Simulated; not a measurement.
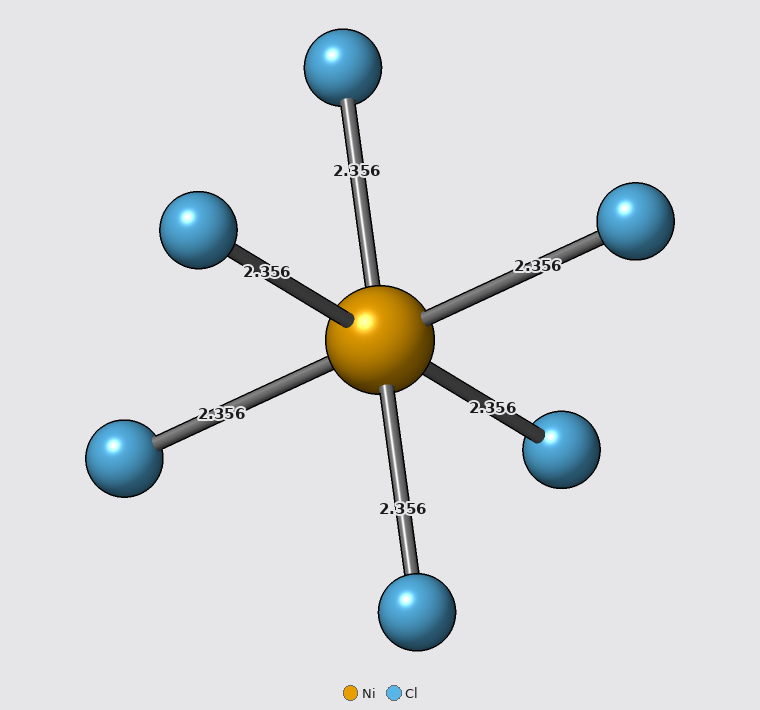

The surroundings of site Ni1 (at 0.000, 0.000, 0.000) in NiCl2 (R-3m, No. 166), with bond lengths in Å.

The cell is taken from the geometry relaxed at fixed volume with the program, DFT PBEsol, scalar-relativistic, plane waves, PAW.

```yaml
crystal:
  lattice:
    - [3.41879, 0.00000, 0.00000]
    - [-1.70939, 2.96076, 0.00000]
    - [0.00000, 0.00000, 18.65368]
  atoms:
    - { symbol: Ni, position: [0.00000, 0.00000, 0.00000] }
    - { symbol: Cl, position: [0.00000, 0.00000, 0.26438] }
    - { symbol: Cl, position: [0.66667, 0.33333, 0.06896] }
    - { symbol: Ni, position: [0.66667, 0.33333, 0.33333] }
    - { symbol: Cl, position: [0.66667, 0.33333, 0.59771] }
    - { symbol: Cl, position: [0.33333, 0.66667, 0.40229] }
    - { symbol: Ni, position: [0.33333, 0.66667, 0.66667] }
    - { symbol: Cl, position: [0.33333, 0.66667, 0.93104] }
    - { symbol: Cl, position: [0.00000, 0.00000, 0.73562] }
```

Bond valence s = exp((R0 − d)/b), R0 fitted to published crystal structures with b = 0.37 Å; R0 in Å: Ni2+–Cl 1.994.

Question: Calculate the bond-valence sum of Ni1 from the bonds drawn.

Answer: 6 × 0.376 = 2.26 v.u., against a formal valence of 2: overbonded (bonds short for this ion) by 0.26.

Question: And over the whole structure?

Answer:
```json
{"site": "Ni1", "x, y, z": "0.000, 0.000, 0.000", "formal valence": "+2", "bond-valence sum": "2.27", "difference": "0.27"}
{"site": "Cl1", "x, y, z": "0.000, 0.000, 0.264", "formal valence": "−1", "bond-valence sum": "1.14", "difference": "0.14"}
```

These sums include all anions within 5 Å. The global instability index (root mean square of the differences over all atoms) is 0.19 v.u.: moderate strain, common in real structures.

Time and hardware: the PBEsol fixed-volume relaxation behind this (3 atoms in its input) took 65 s on 4 threads (processor not recorded). The program was a development build.
